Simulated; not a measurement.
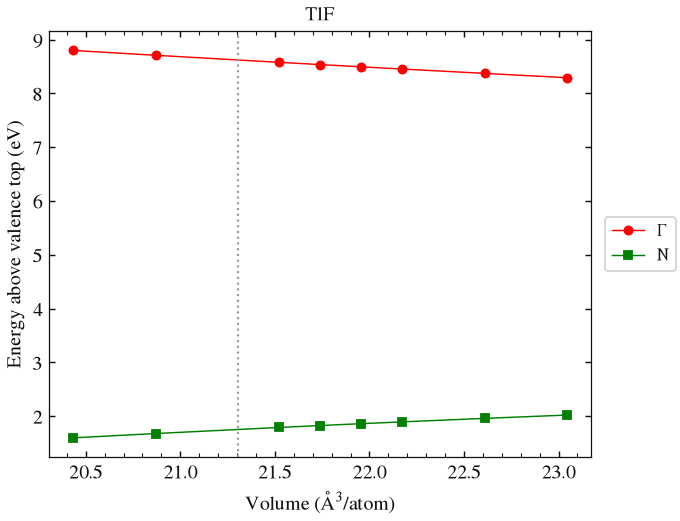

Lowest conduction level at Γ, counted from the valence-band top at N, and the lowest one over the whole k mesh, at N. In reduced coordinates of the cell that was run, N is (0, 0.5, 0). One run is left out (dotted line).

System: TlF, space group I4/mmm, 2 atoms in the primitive cell. The cell is scaled at fixed shape and fractional positions. At 21.74 Å³/atom, a = 3.771 Å, c = 6.115 Å (tetragonal axes). LDA, built-in PAW set, no spin polarisation, no spin-orbit coupling, 10×10×10 k mesh, 420 eV cutoff.

```
       volume  Γ (eV)  N (eV)  pressure (GPa)
20.44 Å³/atom    8.80    1.60             0.2
20.87 Å³/atom    8.71    1.68            −0.7
21.52 Å³/atom    8.58    1.79            −1.9
21.74 Å³/atom    8.53    1.83            −2.2
21.96 Å³/atom    8.49    1.86            −2.6
22.17 Å³/atom    8.45    1.89            −2.9
22.61 Å³/atom    8.37    1.96            −3.4
23.04 Å³/atom    8.29    2.02            −3.9
```

### What does the missing run, at 21.30 Å³/atom, give?

Fits through the other points against the logarithm of the volume give 8.62 eV at Γ and 1.75 eV at N (straight lines). The run itself gives 8.62 and 1.75 eV, within 0.01 eV of the estimates.

### What are the deformation potentials dE/d ln V?

Straight lines against ln V have slopes of −4.2 eV at Γ and +3.5 eV at N.

The PAW data sets were made with another functional. Spin-orbit coupling is left out, which matters for Tl.

Timing: 9 timed runs behind this (inputs of 2 atoms) needed 2.4 to 16 s of wall time each (median 4.9 s), on one thread of Arm Neoverse V2 or Intel Xeon 6975P-C (Granite Rapids). Launch command: `dft run input.yaml --threads 1 --pin off --max-ram 3072MiB --backend cpu --events-out ev --progress --plain --runs-dir out`. The hosts were shared with other jobs. The program was a development build.
